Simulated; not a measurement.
**Single-point calculation of ZrO₂**

System: ZrO₂ (P1, 6 atoms in the cell).
Method: DFT, LDA, plane waves, PAW, PAW set soft_1.

The structure derives from an entry of the Crystallography Open Database.

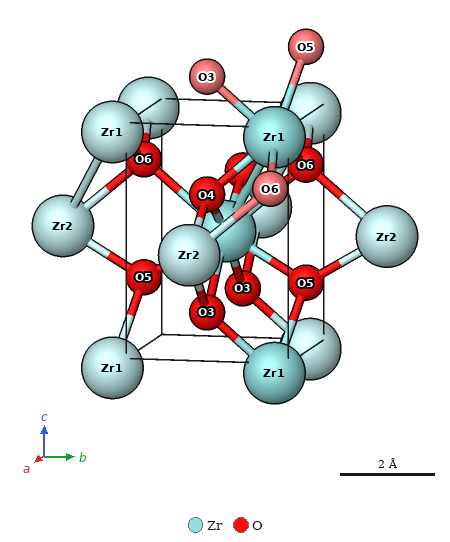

*The structure as given in the input (ball-and-stick view of the cell of the calculation, seen slightly off an axis; neighbours outside the cell are drawn fainter; atoms are numbered from 1 in the order of the input). An atom can appear more than once, as a periodic image.*

### Input file
```yaml
crystal:
  lattice:
    - [3.5575268752, 0.0, 0.0]
    - [0.0, 3.5575268752, 0.0]
    - [0.0, 0.0, 5.113241017]
  atoms:
    - { symbol: Zr, position: [-0.1081273881, -0.1081273881, -0.0531952238] }
    - { symbol: Zr, position: [0.5, 0.5, 0.5] }
    - { symbol: O, position: [0.0, 0.5, 0.2065596945] }
    - { symbol: O, position: [0.0, 0.5, 0.7065596945] }
    - { symbol: O, position: [0.5, 0.0, 0.2934403055] }
    - { symbol: O, position: [0.5, 0.0, 0.7934403055] }
basis:
  ecutwfc: 420
kpoints:
  mp_grid: { grid: [6, 6, 6] }
hamiltonian:
  xc: lda
  pseudopotentials: { kind: paw, paw: { folder: soft_1 } }
scf:
  OCCUPATIONS: { method: gaussian, width: 0.05 }
  max_iter: 75
output:
  forces: true
  eigenvalues: true
  stress: true
```

Run as:
```bash
dft run input.yaml --threads 2 --pin off --max-ram 4096MiB --backend cpu --events-out ev --progress --plain --runs-dir out
```

### What the program printed
```
Error: YAML parse error: error: line 21 column 3: unknown field `OCCUPATIONS`, expected one of max_iter, algorithm, n_extra_bands, self_checks, convergence, lower_state_search, omitted_lower_state_checks, lower_solution_reach, mixing, occupations, eigensolver, initial_density, exx
  --> <input>:21:3
   |
19 |   pseudopotentials: { kind: paw, paw: { folder: soft_1 } }
20 | scf:
21 |   OCCUPATIONS: { method: gaussian, width: 0.05 }
   |   ^ unknown field `OCCUPATIONS`, expected one of max_iter, algorithm, n_extra_bands, self_checks, convergence, lower_state_search, omitted_lower_state_checks, lower_solution_reach, mixing, occupations, eigensolver, initial_density, exx
22 |   max_iter: 75
23 | output:
   |
```

### What the run reported

| quantity | value |
| --- | --- |
| outcome | refused by the program |
| space group (tolerance 0.01 Å) | P1 (1) |
| hardware | 2 threads of Arm Neoverse N1, 98 GiB of memory available, shared host |

### What went wrong

A setting was made wrong on purpose: a misspelt key (`scf.occupations`). The program refused the input: “YAML parse error: error: line 21 column 3: unknown field `OCCUPATIONS`, expected one of max_iter, algorithm, n_extra_bands, self_checks, convergence, lower_state_search, omitted_lower_state_checks, lower_solution_reach, mixing, occupations, eigensolver, initial_density, exx --> <input>:21:3 | 19 | pseudopotentials: { …”

The run behind this (6 atoms in its input) lasted 0.04 s of wall time on 2 threads of Arm Neoverse N1. The machine was shared, and the program was a development build.
